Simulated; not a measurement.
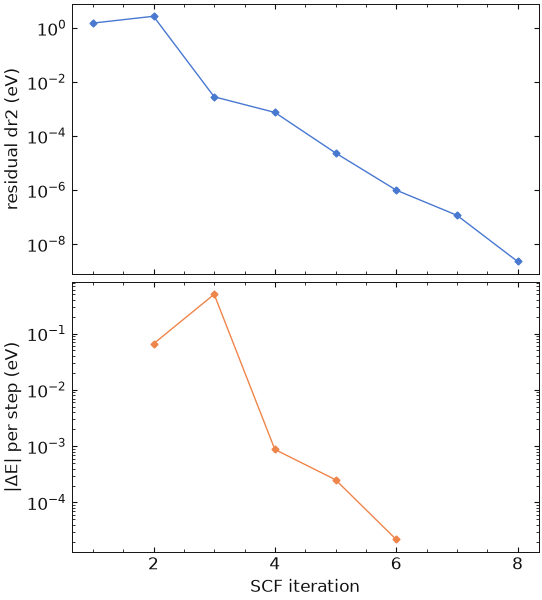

The plot shows the SCF iterations of a calculation: density residual dr2, step-to-step change of the Harris–Foulkes energy. Energy differences below 3 × 10⁻⁶ eV aren't drawn. The starting density is a sum of atomic densities corrected by a trained network.

PtSe2 (3 atoms in the cell, total charge +0.5), run with an electronic-structure code.

```
crystal:
  lattice:
    - [3.7240006046, 0.0, 0.0]
    - [-1.8620003023, 3.2250791273, 0.0]
    - [0.0, 0.0, 5.062]
  atoms:
    - { symbol: Pt, position: [0.0, 0.0, 0.0] }
    - { symbol: Se, position: [0.3496120037, 0.6992240074, 0.25] }
    - { symbol: Se, position: [0.6503879963, 0.3007759926, 0.75] }
basis:
  ecutwfc: 420
kpoints:
  mp_grid: { grid: [12, 12, 10] }
hamiltonian:
  xc: pbe
  dispersion: d3bj
scf:
  occupations: { method: gaussian, width: 0.15 }
  max_iter: 50
output:
  forces: true
  eigenvalues: true
  stress: true
total_charge: 0.5
```

Launched with:
```bash
dft run input.yaml --threads 2 --pin off --max-ram 5120MiB --backend cpu --events-out ev --progress --plain --runs-dir out
```

Q: Did the calculation converge?

A: It converged, after 8 iterations. The residual falls almost steadily, with no more than small rises or pauses.

Q: Is anything amiss with this input?

A: The input holds a fault (a charge that the system can't hold). The SCF closed all the same, which doesn't make the results meaningful for the real system.

The run behind this (3 atoms in its input) took 17 s (wall time) on 2 threads of Arm Neoverse V2, with a peak memory of 0.72 GiB. The host was shared, and the program was a development build.
